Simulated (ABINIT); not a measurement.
**Hubbard response calculation of AlCo (part 3 of 3)**

The same run, continued: AlCo (Pm-3m, 2 atoms in the cell); Kohn-Sham DFT of a periodic cell, LDA, DFT+U, JTH PAW LDA v2.0, spin-polarised (ABINIT 10.8.3); cutoff 598.65 eV, 4×4×4 k-mesh, fermi-dirac of 0.2 eV, collinear spins. The structure derives from a Materials Project entry.

Geometry of the input (Å; fractional positions):
```
2.8194  0.0000  0.0000
0.0000  2.8194  0.0000
0.0000  0.0000  2.8194
Co 0.5000  0.5000  0.5000
Al 0.0000  0.0000  0.0000
```

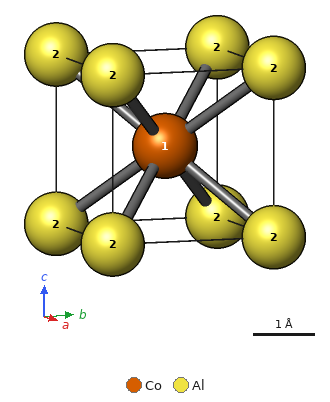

The structure as given in the input (ball-and-stick view of the cell of the calculation, seen slightly off an axis; atoms are numbered from 1 in the order of the input). An atom can appear more than once, as a periodic image.

**What the program printed, continued**
```
================================================================================

 ----iterations are completed or convergence reached----

 Mean square residual over all n,k,spin=   38.107E-09; max=  16.158E-06
 reduced coordinates (array xred) for    2 atoms
       0.500000000000      0.500000000000      0.500000000000
       0.000000000000      0.000000000000      0.000000000000
 rms dE/dt=  1.3178E-07; max dE/dt=  2.2682E-07; dE/dt below (all hartree)
    1       0.000000139389     -0.000000148083      0.000000226825
    2      -0.000000066657      0.000000042986     -0.000000071443

 cartesian coordinates (angstrom) at end:
    1      1.40970160404609     1.40970160404609     1.40970160404609
    2      0.00000000000000     0.00000000000000     0.00000000000000

 cartesian forces (hartree/bohr) at end:
    1     -0.00000001933647     0.00000001793092    -0.00000002799114
    2      0.00000001933647    -0.00000001793092     0.00000002799114
 frms,max,avg= 2.2203010E-08 2.7991141E-08  -6.826E-09  9.863E-09 -1.458E-08 h/b

 cartesian forces (eV/Angstrom) at end:
    1     -0.00000099432144     0.00000092204488    -0.00000143936235
    2      0.00000099432144    -0.00000092204488     0.00000143936235
 frms,max,avg= 1.1417247E-06 1.4393623E-06  -3.510E-07  5.072E-07 -7.498E-07 e/A
 length scales=  1.000000000000  1.000000000000  1.000000000000 bohr
              =  0.529177210544  0.529177210544  0.529177210544 angstroms
 Fermi (or HOMO) energy (hartree) =   0.49151   Average Vxc (hartree)=  -0.44114
 Magnetization (Bohr magneton)=  3.07545475E-01
 Total spin up =  9.84622726E+00   Total spin down =  1.01537727E+01
 Eigenvalues (hartree) for nkpt=  36  k points, SPIN UP:
 kpt#   1, nband= 15, wtk=  0.01563, kpt=  0.0000  0.0000  0.0000 (reduced coord)
  -2.95097   -1.61755   -1.61755   -1.61755    0.07929    0.38646    0.38646    0.47058
   0.47058    0.47058    0.71699    0.71699    0.71699    0.82611    0.82611
      occupation numbers for kpt#   1
   1.00000    1.00000    1.00000    1.00000    1.00000    1.00000    1.00000    0.94520
   0.94520    0.94520    0.00000    0.00000    0.00000    0.00000    0.00000
 prteigrs : prtvol=0 or 1, do not print more k-points.

 Eigenvalues (hartree) for nkpt=  36  k points, SPIN DOWN:
 kpt#   1, nband= 15, wtk=  0.01563, kpt=  0.0000  0.0000  0.0000 (reduced coord)
  -2.96569   -1.63179   -1.63179   -1.63179    0.07956    0.37224    0.37224    0.45728
   0.45728    0.45728    0.71725    0.71725    0.71725    0.82135    0.82135
      occupation numbers for kpt#   1
   1.00000    1.00000    1.00000    1.00000    1.00000    1.00000    1.00000    0.99060
   0.99060    0.99060    0.00000    0.00000    0.00000    0.00000    0.00000
 prteigrs : prtvol=0 or 1, do not print more k-points.

--- !EnergyTerms
iteration_state     : {dtset: 2, }
comment             : Components of total free energy in Hartree
kinetic             :  1.30545912869506E+01
hartree             :  4.81930430649492E+01
xc                  : -4.34188896013117E+00
Ewald energy        : -8.70241685203964E+01
psp_core            :  1.32275124999802E+00
local_psp           : -1.45681714948559E+02
PAW spherical_terms :  2.57667281997073E+01
internal            : -1.48710658627481E+02
'-kT*entropy'       : -6.94248185807248E-03
total_energy        : -1.48717601109339E+02
total_energy_eV     : -4.04681208536197E+03
...

--- !EnergyTermsDC
iteration_state     : {dtset: 2, }
comment             : '"Double-counting" decomposition of free energy'
band_energy         : -1.10856954068626E+01
Ewald energy        : -8.70241685203964E+01
psp_core            :  1.32275124999802E+00
xc_dc               : -4.71616689370816E+01
PAW spherical_terms : -4.76251595942468E+00
internal            : -1.48711297573767E+02
'-kT*entropy'       : -6.94248185807248E-03
total_energy_dc     : -1.48718240055625E+02
total_energy_dc_eV  : -4.04682947197614E+03
...

--- !EnergyTermsWithPAWCore
iteration_state     : {dtset: 2, }
comment             : 'Components of total free energy, including PAW core contributions'
Total energy        : -1.63309160726630E+03
Total energy DC     : -1.63309224621258E+03
Total energy (eV)   : -4.44386865003931E+04
Total energy DC (eV): -4.44387038870073E+04
...

 Cartesian components of stress tensor (hartree/bohr^3)
  sigma(1 1)=  1.04369098E-04  sigma(3 2)=  6.07341787E-10
  sigma(2 2)=  1.04367426E-04  sigma(3 1)=  5.63723227E-11
  sigma(3 3)=  1.04368527E-04  sigma(2 1)=  1.72539251E-10

-Cartesian components of stress tensor (GPa)         [Pressure= -3.0706E+00 GPa]
- sigma(1 1)=  3.07064488E+00  sigma(3 2)=  1.78686123E-05
- sigma(2 2)=  3.07059569E+00  sigma(3 1)=  1.65853099E-06
- sigma(3 3)=  3.07062809E+00  sigma(2 1)=  5.07628003E-06

================================================================================
== DATASET  3 ==================================================================

--- !DatasetInfo
iteration_state: {dtset: 3, }
dimensions: {natom: 2, nkpt: 36, mband: 15, nsppol: 2, nspinor: 1, nspden: 2, mpw: 758, }
cutoff_energies: {ecut:  22.0, pawecutdg:  44.0, }
electrons: {nelect:   2.00000000E+01, charge:   0.00000000E+00, occopt:   3.00000000E+00, tsmear:   7.34986444E-03, }
meta: {optdriver: 0, ionmov: 0, optcell: 0, iscf: 17, paral_kgb: 0, }
...

 Exchange-correlation functional for the present dataset will be:
  LDA: Perdew-Wang 92 LSD fit to Ceperley-Alder data - ixc=7
  J.P.Perdew and Y.Wang, PRB 45, 13244 (1992)

 Real(R)+Recip(G) space primitive vectors, cartesian coordinates (Bohr,Bohr^-1):
 R(1)=  5.3278999  0.0000000  0.0000000  G(1)=  0.1876912  0.0000000  0.0000000
 R(2)=  0.0000000  5.3278999  0.0000000  G(2)=  0.0000000  0.1876912  0.0000000
 R(3)=  0.0000000  0.0000000  5.3278999  G(3)=  0.0000000  0.0000000  0.1876912
 Unit cell volume ucvol=  1.5124052E+02 bohr^3
 Angles (23,13,12)=  9.00000000E+01  9.00000000E+01  9.00000000E+01 degrees

 Coarse grid specifications (used for wave-functions):

 getcut: wavevector=  0.0000  0.0000  0.0000  ngfft=  24  24  24
         ecut(hartree)=     22.000   => boxcut(ratio)=   2.13343

 Fine grid specifications (used for densities):

 getcut: wavevector=  0.0000  0.0000  0.0000  ngfft=  32  32  32
         ecut(hartree)=     44.000   => boxcut(ratio)=   2.01142
--------------------------------------------------------------------------------

-inwffil : will read wavefunctions from disk file runi_DS3_WFK

 ******************************************
 DFT+U Method used: FLL
 ******************************************

================================================================================

--- !BeginCycle
iteration_state: {dtset: 3, }
solver: {iscf: 17, nstep: 120, nline: 4, wfoptalg: 10, }
tolerances: {tolvrs: 1.00E-09, }
...

     iter   Etot(hartree)      deltaE(h)  residm     nres2   difmagsph maxmagsph
 ETOT  1  -148.71813839101    -1.487E+02 4.628E-04 1.013E-01 1.342E-01 1.342E-01
 ETOT  2  -148.71825639583    -1.180E-04 5.165E-04 9.083E-02 4.427E-02 1.785E-01
 ETOT  3  -148.71845741295    -2.010E-04 3.698E-05 8.187E-02 7.413E-02 2.526E-01
 ETOT  4  -148.71869151061    -2.341E-04 1.541E-03 1.626E-01 3.839E-01 6.365E-01
 ETOT  5  -148.71891873526    -2.272E-04 2.100E-04 1.344E-02 6.143E-02 5.751E-01
 ETOT  6  -148.71870711007     2.116E-04 4.529E-04 2.819E-02 2.548E-01 3.203E-01
 ETOT  7  -148.71892691718    -2.198E-04 5.543E-05 1.261E-02 8.723E-02 4.076E-01
 ETOT  8  -148.71902769982    -1.008E-04 1.292E-03 3.221E-03 6.325E-02 4.708E-01
 ETOT  9  -148.71905911393    -3.141E-05 5.112E-05 6.452E-04 3.704E-02 5.079E-01
 ETOT 10  -148.71906603892    -6.925E-06 5.177E-04 2.358E-05 2.456E-02 5.324E-01
 ETOT 11  -148.71906634396    -3.050E-07 1.171E-05 2.856E-05 2.535E-03 5.299E-01
 ETOT 12  -148.71906642132    -7.736E-08 2.277E-04 4.961E-06 1.640E-03 5.315E-01
 ETOT 13  -148.71906643717    -1.585E-08 3.473E-05 1.283E-07 1.737E-03 5.333E-01
 ETOT 14  -148.71906643989    -2.720E-09 1.671E-04 7.981E-08 4.515E-04 5.328E-01
 ETOT 15  -148.71906644031    -4.219E-10 3.194E-05 2.297E-08 1.654E-04 5.330E-01
 ETOT 16  -148.71906644039    -8.248E-11 1.220E-04 8.193E-09 3.138E-05 5.330E-01
 ETOT 17  -148.71906644040    -7.077E-12 3.965E-05 4.147E-09 8.454E-06 5.330E-01
 ETOT 18  -148.71906644040    -1.535E-12 1.114E-04 1.043E-09 4.743E-06 5.330E-01
 ETOT 19  -148.71906644040    -2.558E-13 3.290E-05 1.348E-11 2.554E-06 5.330E-01

 At SCF step   19       nres2   =  1.35E-11 < tolvrs=  1.00E-09 =>converged.

 Cartesian components of stress tensor (hartree/bohr^3)
  sigma(1 1)=  8.59096255E-05  sigma(3 2)=  1.57779363E-10
  sigma(2 2)=  8.59099188E-05  sigma(3 1)=  8.66587084E-12
  sigma(3 3)=  8.59099571E-05  sigma(2 1)=  1.42800002E-10

--- !ResultsGS
iteration_state: {dtset: 3, }
comment   : Summary of ground state results
lattice_vectors:
- [  5.3278999,   0.0000000,   0.0000000, ]
- [  0.0000000,   5.3278999,   0.0000000, ]
- [  0.0000000,   0.0000000,   5.3278999, ]
lattice_lengths: [   5.32790,    5.32790,    5.32790, ]
lattice_angles: [ 90.000,  90.000,  90.000, ] # degrees, (23, 13, 12)
lattice_volume:   1.5124052E+02
convergence: {deltae: -2.558E-13, res2:  1.348E-11, residm:  3.290E-05, diffor: null, }
etotal    :  -1.48719066E+02
entropy   :   0.00000000E+00
fermie    :   4.90838915E-01
cartesian_stress_tensor: # hartree/bohr^3
- [  8.59096255E-05,   1.42800002E-10,   8.66587084E-12, ]
- [  1.42800002E-10,   8.59099188E-05,   1.57779363E-10, ]
- [  8.66587084E-12,   1.57779363E-10,   8.59099571E-05, ]
pressure_GPa:  -2.5276E+00
xred      :
- [  5.0000E-01,   5.0000E-01,   5.0000E-01, Co]
- [  0.0000E+00,   0.0000E+00,   0.0000E+00, Al]
cartesian_forces: # hartree/bohr
- [ -2.44077279E-09,   1.03559987E-09,  -1.44490943E-09, ]
- [  2.44077279E-09,  -1.03559987E-09,   1.44490943E-09, ]
force_length_stats: {min:   3.01953674E-09, max:   3.01953674E-09, mean:   3.01953674E-09, }
...

 Integrated electronic and magnetization densities in atomic spheres:
 ------------------------------------------------------------------------------------------------------------
 Radius=ratsph(iatom), smearing ratsm=  0.0000. Diff(up-dn)=approximate z local magnetic moment.
    Atom    Radius    up_density   dn_density  Total(up+dn)  Diff(up-dn)
    1 Co   2.10903     7.586321     8.119324     15.705645    -0.533004
    2 Al   1.90363     0.442643     0.425150      0.867794     0.017493
 ------------------------------------------------------------------------------------------------------------
  Sum:                 8.028964     8.544475     16.573439    -0.515511
 Total magnetization (from the atomic spheres):               -0.515511
 Total magnetization (exact up - dn):                         -0.466231

 ---------- DFT+U DATA ---------------------------------------------------

 ====== For Atom     1, occupations for correlated orbitals. lpawu =   2

 Atom   1. Occ. for lpawu and for spin  1 =   3.27187
 Atom   1. Occ. for lpawu and for spin  2 =   3.80793
 => On atom   1,  local Mag. for lpawu is        0.536059

 == Occupation matrix for correlated orbitals:

 Occupation matrix for spin  1
     0.74559   -0.00000   -0.00000    0.00000   -0.00000
    -0.00000    0.74559    0.00000    0.00000   -0.00000
    -0.00000    0.00000    0.51755   -0.00000    0.00000
     0.00000    0.00000   -0.00000    0.74559   -0.00000
    -0.00000   -0.00000    0.00000   -0.00000    0.51755

 Occupation matrix for spin  2
     0.78696    0.00000   -0.00000    0.00000   -0.00000
     0.00000    0.78696    0.00000    0.00000   -0.00000
    -0.00000    0.00000    0.72352    0.00000    0.00000
     0.00000    0.00000    0.00000    0.78696   -0.00000
    -0.00000   -0.00000    0.00000   -0.00000    0.72352

 ---------- calculate U, (J) start ----------

 All pawujat  ok and equal to   1
 macro_uj=4 and nspden=2, Hunds J determination -- L. MacEnulty August 2021

*********************************************************************
************************  Linear Response J  ************************

 Info printed for perturbed atom:    1

  Perturbations         Magnetizations
 --------------- -----------------------------
    beta  [eV]     Unscreened      Screened
 --------------- -----------------------------
   0.0000000000  -0.0000026299  -0.0000026299
   0.1000000000  -0.0620024422  -0.5360552062

                    Scalar response functions:
                    Chi0 [eV^-1]:     -1.37777
                    Chi [eV^-1]:      -5.36053

 The scalar J from the two-point regression scheme is   0.53926 eV.
*********************************************************************
*********************************************************************
Note: For more reliable linear regressions of the response
matrices, it is advised that you have more than two points.
See the LRUJ protocol for more information.

 URES      ii    nat       r_max    U(J)[eV]   U_ASA[eV]   U_inf[eV]
 URES       1      1     0.00000     0.13481     0.11177     0.10125
 URES       2      8     9.22820     0.47268     0.39188     0.35499
 URES       3     27     9.22820     0.51931     0.43054     0.39001
 URES       4     64    18.45640     0.53084     0.44009     0.39866
 URES       5    125    18.45640     0.53495     0.44350     0.40175
 URES       6    216    27.68460     0.53676     0.44500     0.40311

 ---------- calculate U, (J) end --------------

================================================================================

 ----iterations are completed or convergence reached----

 Mean square residual over all n,k,spin=   46.277E-09; max=  32.895E-06
 reduced coordinates (array xred) for    2 atoms
       0.500000000000      0.500000000000      0.500000000000
       0.000000000000      0.000000000000      0.000000000000
 rms dE/dt=  9.3897E-09; max dE/dt=  1.1056E-08; dE/dt below (all hartree)
    1       0.000000011056     -0.000000004192      0.000000007337
    2      -0.000000014953      0.000000006843     -0.000000008060

 cartesian coordinates (angstrom) at end:
    1      1.40970160404609     1.40970160404609     1.40970160404609
    2      0.00000000000000     0.00000000000000     0.00000000000000

 cartesian forces (hartree/bohr) at end:
    1     -0.00000000244077     0.00000000103560    -0.00000000144491
    2      0.00000000244077    -0.00000000103560     0.00000000144491
 frms,max,avg= 1.7433304E-09 2.4407728E-09   3.657E-10 -2.488E-10  6.781E-11 h/b

 cartesian forces (eV/Angstrom) at end:
    1     -0.00000012550958     0.00000005325269    -0.00000007430023
    2      0.00000012550958    -0.00000005325269     0.00000007430023
 frms,max,avg= 8.9645651E-08 1.2550958E-07   1.881E-08 -1.279E-08  3.487E-09 e/A
 length scales=  1.000000000000  1.000000000000  1.000000000000 bohr
              =  0.529177210544  0.529177210544  0.529177210544 angstroms
 Fermi (or HOMO) energy (hartree) =   0.49084   Average Vxc (hartree)=  -0.44115
 Magnetization (Bohr magneton)=  4.66246501E-01
 Total spin up =  9.76687675E+00   Total spin down =  1.02331233E+01
 Eigenvalues (hartree) for nkpt=  36  k points, SPIN UP:
 kpt#   1, nband= 15, wtk=  0.01563, kpt=  0.0000  0.0000  0.0000 (reduced coord)
  -2.94720   -1.61391   -1.61391   -1.61391    0.07916    0.39061    0.39061    0.47484
   0.47484    0.47484    0.71687    0.71687    0.71687    0.82758    0.82758
      occupation numbers for kpt#   1
   1.00000    1.00000    1.00000    1.00000    1.00000    1.00000    1.00000    0.89817
   0.89817    0.89817    0.00000    0.00000    0.00000    0.00000    0.00000
 prteigrs : prtvol=0 or 1, do not print more k-points.

 Eigenvalues (hartree) for nkpt=  36  k points, SPIN DOWN:
 kpt#   1, nband= 15, wtk=  0.01563, kpt=  0.0000  0.0000  0.0000 (reduced coord)
  -2.96977   -1.63574   -1.63574   -1.63574    0.07973    0.36790    0.36790    0.45255
   0.45255    0.45255    0.71741    0.71741    0.71741    0.82011    0.82011
      occupation numbers for kpt#   1
   1.00000    1.00000    1.00000    1.00000    1.00000    1.00000    1.00000    0.99457
   0.99457    0.99457    0.00000    0.00000    0.00000    0.00000    0.00000
 prteigrs : prtvol=0 or 1, do not print more k-points.

--- !EnergyTerms
iteration_state     : {dtset: 3, }
comment             : Components of total free energy in Hartree
kinetic             :  1.30520267551220E+01
hartree             :  4.81872516384948E+01
xc                  : -4.34193205277749E+00
Ewald energy        : -8.70241685203964E+01
psp_core            :  1.32275124999802E+00
local_psp           : -1.45674514407576E+02
PAW spherical_terms :  2.57679922130071E+01
internal            : -1.48710593124127E+02
'-kT*entropy'       : -6.50480154314123E-03
total_energy        : -1.48717097925671E+02
total_energy_eV     : -4.04679839303680E+03
...

--- !EnergyTermsDC
iteration_state     : {dtset: 3, }
comment             : '"Double-counting" decomposition of free energy'
band_energy         : -1.10910904363922E+01
Ewald energy        : -8.70241685203964E+01
psp_core            :  1.32275124999802E+00
xc_dc               : -4.71558622704059E+01
PAW spherical_terms : -4.76419166166101E+00
internal            : -1.48712561638858E+02
'-kT*entropy'       : -6.50480154314123E-03
total_energy_dc     : -1.48719066440401E+02
total_energy_dc_eV  : -4.04685195905145E+03
...

--- !EnergyTermsWithPAWCore
iteration_state     : {dtset: 3, }
comment             : 'Components of total free energy, including PAW core contributions'
Total energy        : -1.63309110408263E+03
Total energy DC     : -1.63309307259736E+03
Total energy (eV)   : -4.44386728080680E+04
Total energy DC (eV): -4.44387263740826E+04
...

 Cartesian components of stress tensor (hartree/bohr^3)
  sigma(1 1)=  8.59096255E-05  sigma(3 2)=  1.57779363E-10
  sigma(2 2)=  8.59099188E-05  sigma(3 1)=  8.66587084E-12
  sigma(3 3)=  8.59099571E-05  sigma(2 1)=  1.42800002E-10

-Cartesian components of stress tensor (GPa)         [Pressure= -2.5276E+00 GPa]
- sigma(1 1)=  2.52754845E+00  sigma(3 2)=  4.64202913E-06
- sigma(2 2)=  2.52755707E+00  sigma(3 1)=  2.54958723E-07
- sigma(3 3)=  2.52755820E+00  sigma(2 1)=  4.20132111E-06

== END DATASET(S) ==============================================================
================================================================================

 -outvars: echo values of variables after computation  --------
            acell      1.0000000000E+00  1.0000000000E+00  1.0000000000E+00 Bohr
           etotal1    -1.4871906644E+02
           etotal2    -1.4871824006E+02
           etotal3    -1.4871906644E+02
            fcart1     6.2130124976E-09 -2.0354494848E-10 -4.5169543285E-09
                      -6.2130124976E-09  2.0354494848E-10  4.5169543285E-09
            fcart2    -1.9336473365E-08  1.7930918163E-08 -2.7991141120E-08
                       1.9336473365E-08 -1.7930918163E-08  2.7991141120E-08
            fcart3    -2.4407727871E-09  1.0355998750E-09 -1.4449094266E-09
                       2.4407727871E-09 -1.0355998750E-09  1.4449094266E-09
            rprim      5.3278999018E+00  0.0000000000E+00  0.0000000000E+00
                       0.0000000000E+00  5.3278999018E+00  0.0000000000E+00
                       0.0000000000E+00  0.0000000000E+00  5.3278999018E+00
           strten1     8.5988767557E-05  8.5989207424E-05  8.5988708830E-05
                      -1.5552381920E-10 -3.9655630679E-10 -2.0732658611E-10
           strten2     1.0436909814E-04  1.0436742610E-04  1.0436852746E-04
                       6.0734178750E-10  5.6372322685E-11  1.7253925141E-10
           strten3     8.5909625496E-05  8.5909918765E-05  8.5909957118E-05
                       1.5777936328E-10  8.6658708441E-12  1.4280000202E-10
           xangst      1.4097016040E+00  1.4097016040E+00  1.4097016040E+00
                       0.0000000000E+00  0.0000000000E+00  0.0000000000E+00
             xred      5.0000000000E-01  5.0000000000E-01  5.0000000000E-01
                       0.0000000000E+00  0.0000000000E+00  0.0000000000E+00
 Calculation completed.
```

**File lruj.log**
```
.Version 10.8.3 of LRUJ
--------------------------------------------------------|---------------------------------------
 Linear:        -1.3779719    -5.4992694     0.5438619  |    0.0000539    0.0386799    0.0012793
 Quadratic:     -1.3779423    -5.4782522     0.5431798  |    0.0000496    0.0356284    0.0011875
*************************************************************************************************
*************************************************************************************************
```
